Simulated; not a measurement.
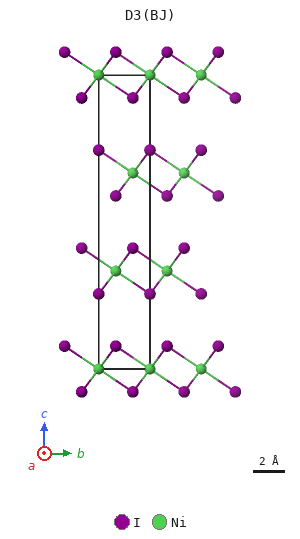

Crystalline NiI$_{2}$ (set up in R-3m), relaxed (cell and atoms) with several dispersion corrections. The picture shows the result with D3(BJ). A ball-and-stick model of the conventional cell (3 times the calculation's cell), repeated 1 × 2 × 1 with one cell outlined, seen along the a axis. Lengths and directions refer to the drawn axes.

Computed with an electronic-structure code: PBE, built-in PAW. (plane-wave cutoff 420 eV; k-point mesh 8 × 8 × 8; occupations fermi-dirac; smearing width 0.05 eV; collinear spin; cell and atoms relaxed; force threshold 0.01 eV/Å)

```csv
dispersion correction,volume (Å³/atom),a (Å),c (Å)
D3(BJ)-ATM,?,?,?
D3(BJ),28.351,3.900,19.372
D4,28.342,3.899,19.376
none,34.489,3.964,22.804
```

Question: Fill in the missing row.

Answer: With D3(BJ)-ATM the volume falls between D3(BJ) (28.351) and none (34.489). The calculation gives 28.642 Å³/atom (a = 3.906 Å, c = 19.507 Å). In order of volume: D4 ≈ D3(BJ) < D3(BJ)-ATM < none; the spread is 21.7 %.

Whether another phase lies lower wasn't checked.

Limits of the set-up: only the magnetic order of this start and cell was tried (total moment 2.0 μB per cell).

Time and hardware: 4 timed runs behind this (inputs of 3 atoms) took 25 to 61 s of wall time each, on 2 threads of AMD EPYC 9R45 (Zen 5). For example: PBE+D3(BJ) cell relaxation, 25 s; PBE+D4 cell relaxation, 28 s; PBE cell relaxation, 61 s. Each time covers all that its run computed. The hosts were shared with other jobs. The program was a development build.
